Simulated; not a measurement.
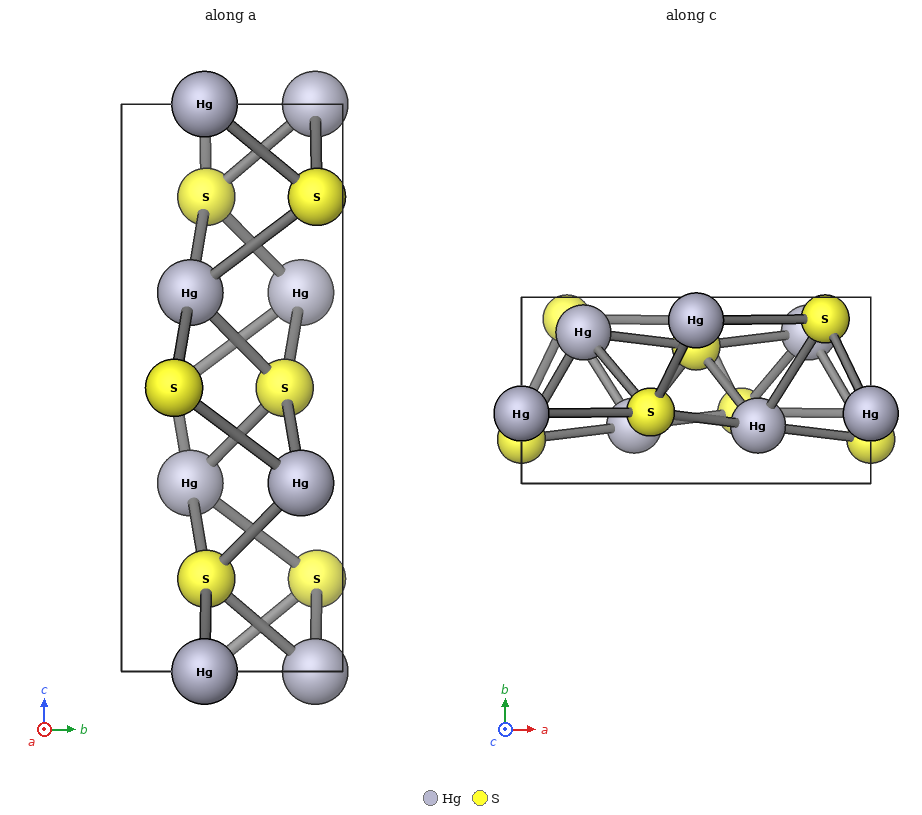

The figure gives a ball-and-stick picture of the atoms, viewed along the a axis and along the c axis. Lines trace the edges of the conventional unit cell.

HgS, space group C2 (No. 5), a = 6.98 Å, b = 3.72 Å, c = 9.55 Å, α = 90.00°, β = 91.92°, γ = 90.00°.

Computational set-up: DFT PBE, scalar-relativistic, plane waves, PAW, a plane-wave cutoff of 420 eV, k-points about 0.24 Å⁻¹ apart, Gaussian smearing of 0.02 eV, no spin polarisation.

How large a gap does the method give, if there is one?

Answer. A metal: bands cross the Fermi level.

State the hydrostatic pressure.

Answer. The computed pressure is 5.6 GPa (compressed: it would expand). The stress isn't hydrostatic: its largest component is 7.6 GPa in size.

The cell started as a structure listed in the Materials Project. The cell was then strained or its atoms displaced on purpose. The program was used for an electronic-structure calculation on it.

At this level of theory the cell isn't at rest (compressed, at 6 GPa), so its distances can differ from those at equilibrium, the more so the softer the solid.

The PBE single point behind this (6 atoms in its input) needed 32 s of wall time on one thread (processor not recorded). The command was `dft run input.yaml --threads 1 --pin off --max-ram 1331MiB --backend cpu --events-out ev --progress --plain --runs-dir out`. The program was a development build.
